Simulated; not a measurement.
## SnO: a failed or faulty run and its cure

System: SnO (Pmn2₁, 4 atoms in the cell).
Method of run 1: DFT, LDA, plane waves, PAW.

The structure derives from a Materials Project entry. Text and figures count atoms from 1; the logs count them from 0 in places.

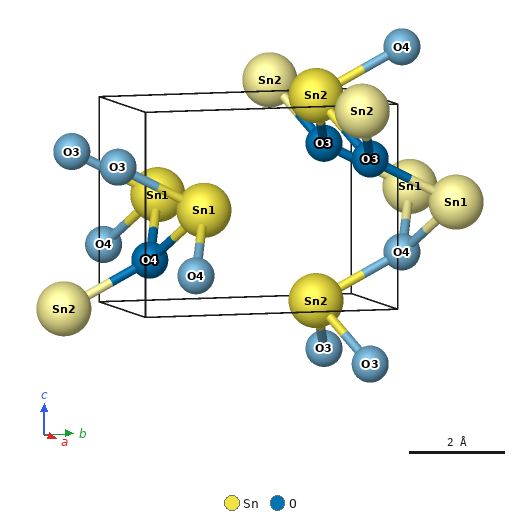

Fig. 1: The input geometry (ball-and-stick view of the cell of the calculation, seen slightly off an axis; neighbours outside the cell are drawn fainter; atoms are numbered from 1 in the order of the input).

Input, run 1:
```yaml
crystal:
  lattice:
    - [3.3008825519, 0.0, 0.0]
    - [0.0, 5.5825701873, 0.0]
    - [0.0, 0.0, 4.3615548898]
  atoms:
    - { symbol: Sn, position: [0.0, 0.231909, 0.513144] }
    - { symbol: Sn, position: [0.5, 0.768091, 0.013144] }
    - { symbol: O, position: [0.0, 0.89125, 0.736857] }
    - { symbol: O, position: [0.5, 0.10875, 0.236857] }
basis:
  ecutwfc: 420
kpoints:
  mp_grid: { grid: [10, 6, 8] }
hamiltonian:
  xc: lda
scf:
  occupations: { method: gaussian, width: 0.05 }
  max_iter: 2.5
output:
  forces: true
  eigenvalues: true
  stress: true
```

Launched with:
```bash
dft run input.yaml --threads 1 --pin off --max-ram 2560MiB --backend cpu --events-out ev --progress --plain --runs-dir out
```

Hardware: 1 thread of Arm Neoverse V1, 24 GiB of memory available, shared host.

Output (run 1):
```
Error: YAML parse error: error: line 19 column 13: invalid u64
  --> <input>:19:13
   |
17 | scf:
18 |   occupations: { method: gaussian, width: 0.05 }
19 |   max_iter: 2.5
   |             ^ invalid u64
20 | output:
21 |   forces: true
   |
```

What went wrong, and how is the input to be mended?

A setting was made wrong on purpose: a value of the wrong type. The program refused the input: “YAML parse error: error: line 19 column 13: invalid u64 --> <input>:19:13 | 17 | scf: 18 | occupations: { method: gaussian, width: 0.05 } 19 | max_iter: 2.5 | ^ invalid u64 20 | output: 21 | forces: true |”

A run of the same system that converges differs from this input as follows (lines with − go, lines with + come):
```diff
-  max_iter: 2.5
```

Output, shortened to warnings, some set-up lines, iterations and results (run 2):
```
Basis set: ecut = 420 eV, 1559 PW (Γ)
Symmetry: 4 space group operations
k-points: 120 of 480 (time reversal used)
Initial density: superposition of atomic densities (neutral atoms: chi_scale 0, normalization atom), corrected by the library's trained network
[...]
SCF iter   1: F=—  HF=-12869.315684 eV  |F-HF|=—  |Δ(HF+E_count)|=         —  Δρ=1.52e-2  dr2=1.75e-1  ethr=1.77e-3  ⟨swp⟩=6.2  Hψ=13367  notcnv=0
SCF iter   2: F=—  HF=-12869.283016 eV  |F-HF|=—  |Δ(HF+E_count)|=   3.27e-2  Δρ=7.42e-3  dr2=3.06e-2  ethr=4.38e-4  ⟨swp⟩=2.0  Hψ=5249  notcnv=0
SCF iter   3: F=—  HF=-12869.276048 eV  |F-HF|=—  |Δ(HF+E_count)|=   6.97e-3  Δρ=2.04e-3  dr2=1.74e-3  ethr=7.64e-5  ⟨swp⟩=2.0  Hψ=4233  notcnv=0
SCF iter   4: F=—  HF=-12869.275458 eV  |F-HF|=—  |Δ(HF+E_count)|=   5.90e-4  Δρ=3.29e-4  dr2=8.80e-5  ethr=4.34e-6  ⟨swp⟩=2.2  Hψ=5311  notcnv=0
SCF iter   5: F=—  HF=-12869.275437 eV  |F-HF|=—  |Δ(HF+E_count)|=   2.12e-5  Δρ=6.02e-5  dr2=3.72e-6  ethr=2.20e-7  ⟨swp⟩=2.0  Hψ=3819  notcnv=0
SCF iter   6: F=—  HF=-12869.275437 eV  |F-HF|=—  |Δ(HF+E_count)|=   3.31e-7  Δρ=1.60e-5  dr2=2.61e-7  ethr=9.29e-9  ⟨swp⟩=2.6  Hψ=4537  notcnv=0
SCF iter   7: F=-12869.275437 eV  HF=-12869.275437 eV  |F-HF|=4.04e-9  |Δ(HF+E_count)|=   2.12e-8  Δρ=2.85e-6  dr2=8.39e-9  ethr=2.50e-10  ⟨swp⟩=6.7  Hψ=12647  notcnv=0
SCF 1 converged in 7 iterations: F = -12869.275437 eV  dr2 = 8.39e-9
SCF converged after 7 iterations
Free energy (F): -12869.275437 eV
Harris-Foulkes:  -12869.275437 eV  (|F-HF|=4.04e-9)
Internal energy: -12869.275437 eV  (E = F + TS)
E sigma→0 (E₀):  -12869.275437 eV
Fermi energy:    7.483793 eV
--- Per-component energies (eV) ---
  E_band       = -267.424918
  E_kinetic    = 720.140300
  E_local      = -3035.757241  (includes V_loc(G=0)·N_el)
  E_nonlocal   = 44.296155
  E_hartree    = 1583.713341
  E_xc         = -901.472020
  E_vxc        = -381.538956  (∫ρ·V_xc dr)
  E_paw        = -8282.893045  (= ΣΔE_a)
  E_vpaw       = -781.996270  (= ΣTr[D̂ρ^β])
  E_aug_tail   = 0.004907  (compensation charges beyond the density's cutoff)
  E_ewald      = -2998.351473
  E_core_change = 1.043639  (= ΣΔE_core)
  E_smearing   = -0.000000  (= −TS)
  E_closure    = -0.000000  (closes the sum)
  Σ components = -12869.275437   (vs F -12869.275437, Δ=0.00e0)
--- Forces (eV/Å), atoms counted from 1 ---
  atom   1  Sn    -0.00000000    -0.58718029    -0.29782903
  atom   2  Sn    -0.00000000     0.58718029    -0.29782903
  atom   3  O      0.00000000     0.14819393     0.29779678
  atom   4  O      0.00000000    -0.14819393     0.29779678
  max |Σ_I F_I| component: 6.45e-5 eV/Å
--- Stress (GPa, compression-positive) ---
       -5.184325      -0.000000      -0.000000
       -0.000000      -4.306384      -0.000000
       -0.000000      -0.000000      -5.042952
  P = ⅓ Tr σ = -4.8446 GPa (-48.446 kbar)
```

The two runs side by side:

```tsv
quantity	run 1	run 2
outcome	refused	converged
free energy per atom (eV)	–	−3217.3189
gap on the mesh (eV)	–	1.32
pressure (GPa)	–	−4.84
volume per atom (Å³)	–	20.09
largest force (eV/Å)	–	0.658
SCF iterations	–	7
irreducible k-points	–	120
plane waves at Γ	–	1559
```
